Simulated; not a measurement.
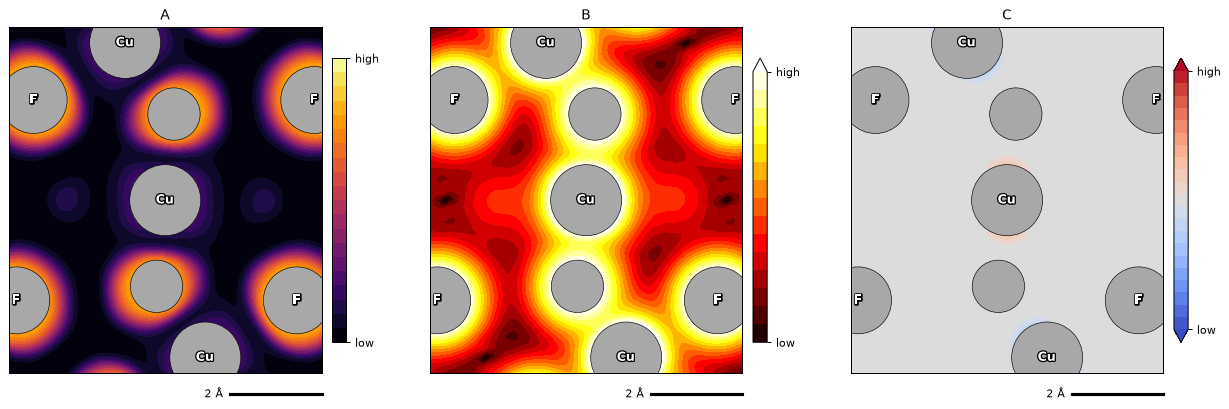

CuF₂: 3 fields on the (11̄0) plane of the conventional cell, with unlabelled colour scales. Grey discs cover the atomic cores.

Space group P2₁/c; Hubbard U of 7 eV on Cu d only; spin-polarised.

Theory: DFT PBE+U, scalar-relativistic, plane waves, PAW.

Q: Which field does each panel show? The fields are: electron localisation function, spin density and valence pseudo-density.

A: Panel A: electron localisation function. Panel B: valence pseudo-density. Panel C: spin density (confined to the magnetic sites and close to zero elsewhere).

Timing: the PBE+U cell relaxation behind this (12 atoms in its input) needed 3 min (wall time) on 8 threads of Arm Neoverse V2, with a peak memory of 2.9 GiB. The host was shared, and the program was a development build.
